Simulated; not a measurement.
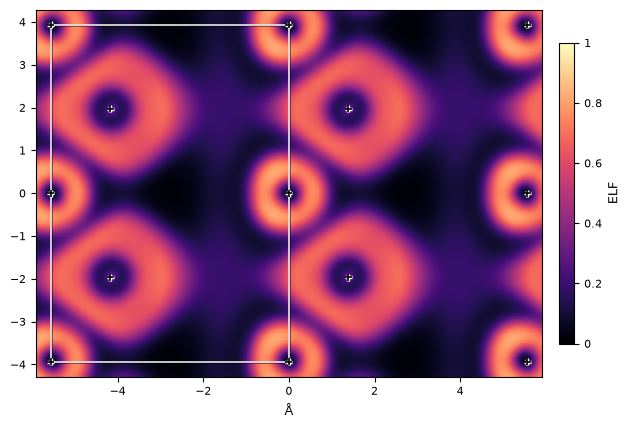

The electron localisation function on a plane through atoms (crosses mark nuclei in the plane).

All numbers below come from DFT r2SCAN, scalar-relativistic, plane waves, PAW.

Candidates:
A. NbAs, a = 5.57 Å, b = 5.57 Å, c = 5.57 Å, α = 90.00°, β = 90.00°, γ = 90.00°. Space group F-43m; started from the zinc blende prototype, which need not be the ambient phase; computed pressure about 15 GPa in this cell; spin-polarised.
B. HfN, a = 4.53 Å, b = 4.53 Å, c = 4.53 Å, α = 90.00°, β = 90.00°, γ = 90.00°. Space group Fm-3m; computed without spin polarisation.
C. SnO2, a = 4.73 Å, b = 5.74 Å, c = 5.24 Å, α = 90.00°, β = 90.00°, γ = 90.00°. Space group Pbcn; a cell that goes back to a database of computed crystals (as listed there, or changed since), not necessarily the ambient phase.

> Which candidate gave the map?

Candidate A: NbAs on the (110) plane of the conventional cell, which holds Nb and As. Nb–As (2.41 Å): the ELF is about 0.45 at the midpoint.

Wall times: r2SCAN single point (2 atoms), 79 s on one thread of Arm Neoverse V2; r2SCAN cell relaxation (2 runs, 2 to 12 atoms), 34 s to 2.9 min each on 1 to 2 threads of Intel Xeon Platinum 8259CL (Skylake/Cascade Lake). Each time covers all that its run computed. The hosts were shared with other jobs. The program was a development build.
